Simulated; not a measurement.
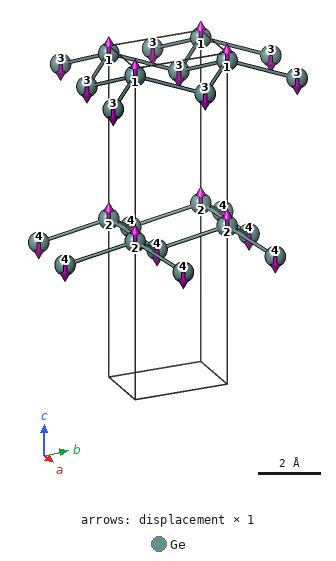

A relaxation of solid Ge (set up in P6_3mc). The starting structure is drawn; purple arrows show the displacements (the part carried along by the change of the cell is left out), at their true length.

A ball-and-stick model of the cell of the calculation, seen slightly off an axis.

Theory: DFT r2SCAN, scalar-relativistic, plane waves, PAW. (plane-wave cutoff 500 eV; k-point mesh 12 × 12 × 4; occupations gaussian; smearing width 0.1 eV; no spin polarisation; cell and atoms relaxed; force threshold 0.005 eV/Å; at most 80 steps)

### What happened in the run?

The energy falls by 177 meV per atom in 18 accepted moves (20 points after the start). The largest force component goes from 0.27 to 0.0012 eV/Å. The pressure goes from −1.81 to −0.03 GPa. The line search rejected the trial step at point 17 of the run, counted from 0. At 1 point the geometry stayed and the basis and grid were re-selected for the new cell (energy shift of 1.5 meV per atom at most each time). The largest moves relative to the cell, 0.57 Å, are those of Ge1, Ge2, Ge3 and Ge4. Ge2 goes along +c. The volume changes by −49.1 %, with a = b 4.050 → 3.858 Å (−4.7 %), c 10.993 → 6.169 Å (−43.9 %). Near-neighbour distances that change, for instance: Ge1–Ge4 5.347 → 2.716 Å, Ge1–Ge3 2.438 → 2.703 Å. New near contacts form, among them: Ge1–Ge4 (5.35 → 2.72 Å), Ge2–Ge3 (5.35 → 2.72 Å). Bond angles that change, for instance: Ge3–Ge1–Ge3 112.4° → 91.1°. The space group, which depends on the tolerance, stays P6_3mc (No. 186). The run took 2.7 min on 2 threads of AMD EPYC 9R45 96-Core Processor (Zen 5), on a shared host, peak memory 0.94 GiB.
